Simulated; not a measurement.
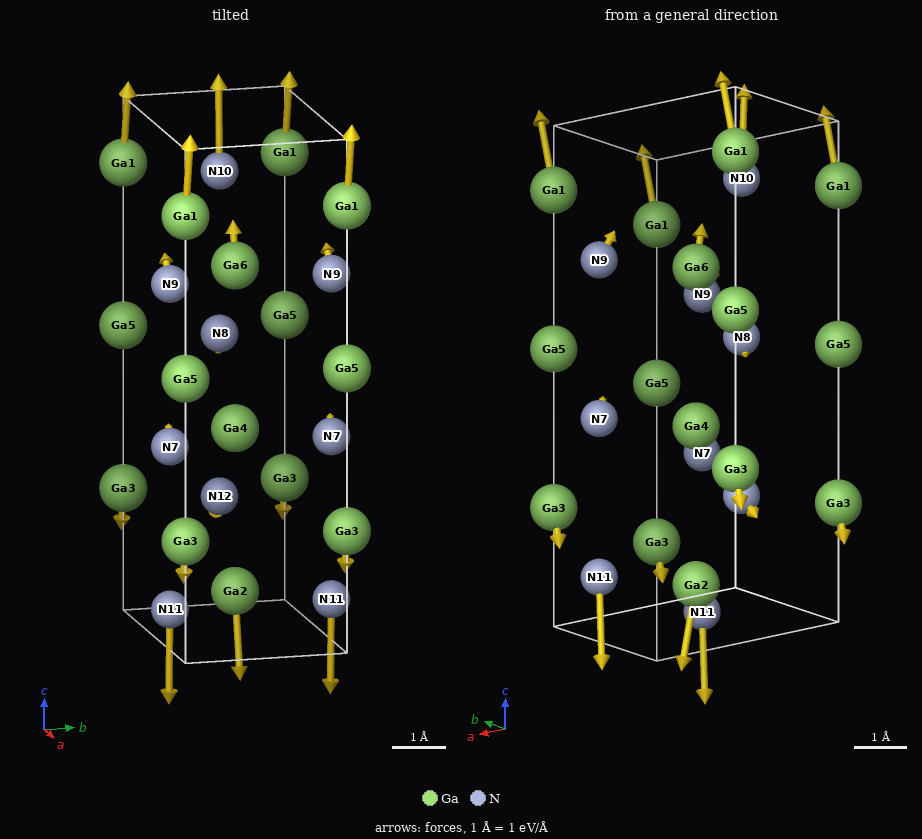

Structure drawing (spheres-only), viewed slightly off an axis and from a general direction. The edges of the simulation cell are marked. The arrows are the computed forces on the atoms.

System: GaN. Setup: DFT PBE, scalar-relativistic, plane waves, PAW; a basis cut at 420 eV, a 6×8×3 sampling of the Brillouin zone, Gaussian smearing of 0.05 eV, no spin polarisation.

Question: Would an optimiser stop at this geometry?

Answer: No. The atoms still feel forces of up to about 1.6 eV/Å, far above a usual threshold of 0.01 to 0.03 eV/Å.

Question: Which atom feels the largest force?

Answer: N10 and N11, about 1.6 eV/Å.

The cell started as a structure listed in the Materials Project. The cell was then strained or its atoms displaced on purpose. The program was used for an electronic-structure calculation on it.

Time and hardware: the PBE single point behind this (12 atoms in its input) needed 13 s of wall time on 2 threads of Intel Xeon Platinum 8124M (Skylake/Cascade Lake), with a peak memory of 0.62 GiB. The host was shared, and the program was a development build.
